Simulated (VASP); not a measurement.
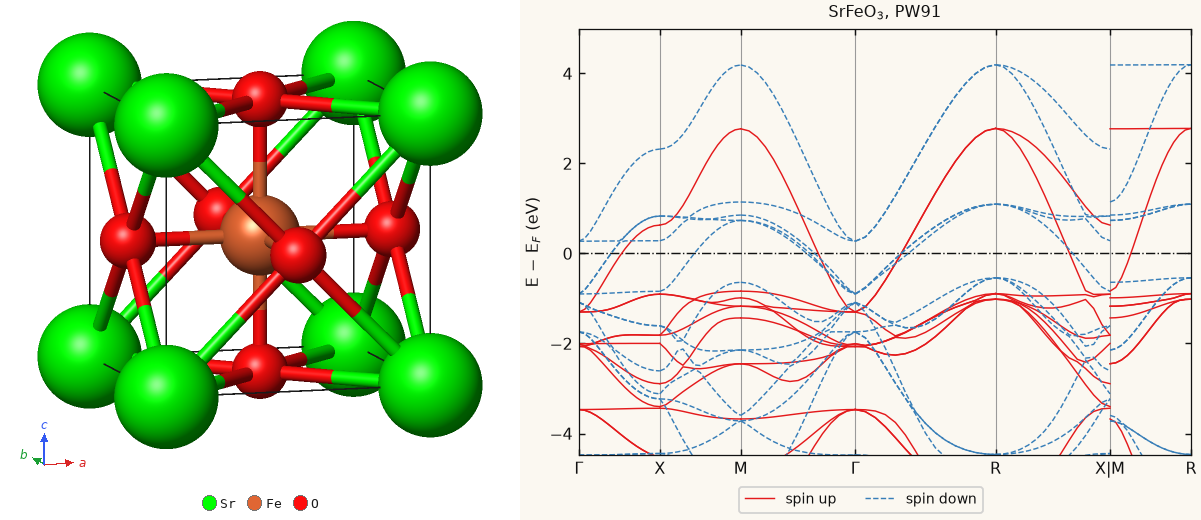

Band structure, beside the structure. Energies are counted from the Fermi level.

System: cubic perovskite-type SrFeO3, space group Pm-3m, 5 atoms in the cell; cubic a = 3.829 Å.

Level of theory: PW91, VASP PAW PBE potentials, release 64 (Sr_sv, Fe, O), collinear spin, ferromagnetic start, no spin-orbit coupling, 5×5×5 k mesh, 520 eV cutoff, Fermi-Dirac smearing of 0.05 eV; code VASP 6.6.1.

**Metal, semiconductor or insulator?**

A metal: 2 spin-up and 3 spin-down bands cross the Fermi level along this path.

**Which levels at M lie nearest to the Fermi level?**

At M the nearest levels lie 0.64 eV below and 0.73 eV above the Fermi level.

**On which lines of the path do bands cross the Fermi level?**

Bands cross the Fermi level on every line of the path.

The run ends ferromagnetic, with 3.09 μB a cell. The PAW data sets were made with another functional. A cell with one magnetic atom can't hold antiferromagnetic order, which such compounds often take. Semilocal functionals often make such compounds metallic where correlation or magnetic order opens a gap, which also shifts bond lengths. The k mesh is thin for a metal, so its Fermi level is uncertain by some hundredths of an eV. The cell is a database's computed one.

Cost: the PW91 band structure behind this (5 atoms in its input) took 3.9 min on one MPI rank of Intel Xeon Platinum 8559C (Emerald Rapids). Command: `mpirun -np 1 vasp_std > vasp.out`. The host was shared with other jobs.
